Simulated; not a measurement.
## Molecular dynamics of Se

- system: Se (P-1, 2 atoms in the cell)
- method: DFT PBE, scalar-relativistic, plane waves, PAW

The structure derives from a Materials Project entry. It belongs to a series of runs on one base structure; here: as before, with the keys of group bands set back to the reference's.

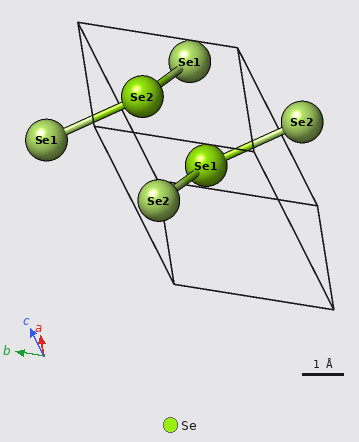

The starting structure (ball-and-stick view of the cell of the calculation, set on other vectors, seen at an oblique angle; neighbours outside the cell are drawn fainter; atoms are numbered from 1 in the order of the input).

**Outcome**

```csv
quantity,value
outcome,refused by the program
space group of the start (tolerance 0.01 Å),P-1 (2)
hardware,"1 CPU thread, shared host"
```

**What went wrong**

The program refused the input: “YAML parse error: error: line 26 column 13: unknown variant `npt`, expected one of nve, nve_milne, nvt_langevin, nvt_nose_hoover, npt_langevin --> <input>:26:13 | 24 | timestep: 0.5 25 | n_steps: 6 26 | ensemble: npt | ^ unknown variant `npt`, expected one of nve, nve_milne, nvt_langevin, nvt_nose_hoover, npt_langevin …”

**Input file**
```yaml
crystal:
  lattice:
    - [0.0, 3.12556657, 3.12556657]
    - [3.12556657, 0.0, 3.12556657]
    - [3.12556657, 3.12556657, 0.0]
  atoms:
    - { symbol: Se, position: [0.4871224561, 0.5194979018, 0.527864121] }
    - { symbol: Se, position: [0.7624943637, 0.7433942537, 0.7111007309] }
basis:
  ecutwfc: 420
kpoints:
  mp_grid: { kspacing: 0.63 }
hamiltonian:
  xc: pbe
scf:
  occupations: { method: gaussian, width: 0.1 }
  convergence: { dr2_threshold: "1e-13 eV" }
  max_iter: 93
output:
  forces: true
  stress: true
  eigenvalues: true
md:
  timestep: 0.5
  n_steps: 6
  ensemble: npt
  temperature: 1200
  initial_velocities: maxwell_boltzmann
  seed: 57
```

Command:
```bash
dft run input.yaml --threads 1 --pin off --max-ram 1331MiB --backend cpu --events-out ev --progress --plain --runs-dir out
```

**Log**
```
Error: YAML parse error: error: line 26 column 13: unknown variant `npt`, expected one of nve, nve_milne, nvt_langevin, nvt_nose_hoover, npt_langevin
  --> <input>:26:13
   |
24 |   timestep: 0.5
25 |   n_steps: 6
26 |   ensemble: npt
   |             ^ unknown variant `npt`, expected one of nve, nve_milne, nvt_langevin, nvt_nose_hoover, npt_langevin
27 |   temperature: 1200
28 |   initial_velocities: maxwell_boltzmann
   |
```

Run time: the PBE dynamics run behind this (2 atoms in its input) lasted 0.02 s of wall time on one thread (processor not recorded). The program was a development build.
